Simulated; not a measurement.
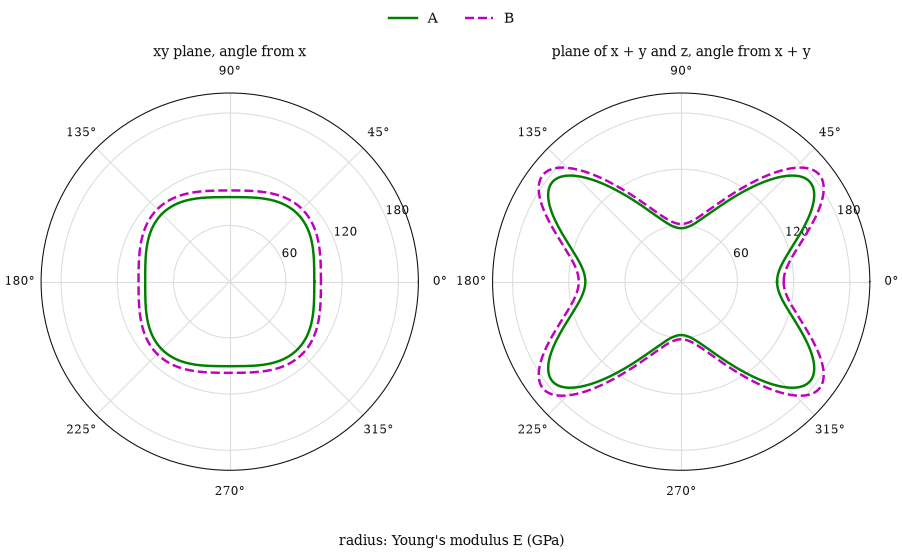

The figure compares two calculations of the directional Young's modulus. The first is for TlPd₃, space group I4/mmm (No. 139).

Cell as given: a = 4.790 Å, b = 4.790 Å, c = 4.790 Å, α = 129.11°, β = 129.11°, γ = 74.84°; 4 atoms.

Calculation: elastic stress-strain coefficients at zero temperature from small strains of the given cell, Voigt order xx yy zz yz xz xy, Cartesian axes of the cell vectors; plane waves with PAW datasets, Γ-centred k mesh. Level: PBEsol, no spin polarisation.

- wave cutoff: 420 eV
- k mesh: 14×14×14
- occupations: Fermi–Dirac
- smearing width: 0.15 eV
- ions: relaxed
- strain amplitude: 0.005

In the second, the level changes from PBEsol to LDA, and the cell is that level's own (15.65 against 16.11 Å³/atom).

> Which of A and B is the second calculation, and what did the change do?

B. The bulk modulus rises from 164.1 to 183.4 GPa (+12 %), the shear modulus rises from 46.8 to 50.1 GPa (+7.1 %), the least Young's modulus over all directions rises from 57.0 to 61.5 GPa (+7.9 %) and the largest rises from 173.8 to 186.5 GPa (+7.3 %).

For both, limits of the calculation: metal sensitive to the k mesh.

Wall time of the runs with 4 atoms in the input: LDA elastic-constant run, 24 min; PBEsol elastic-constant run, 25 min. They ran on one thread of Arm Neoverse V1. Each time covers all that its run computed. The hosts were shared with other jobs. The program was a development build.
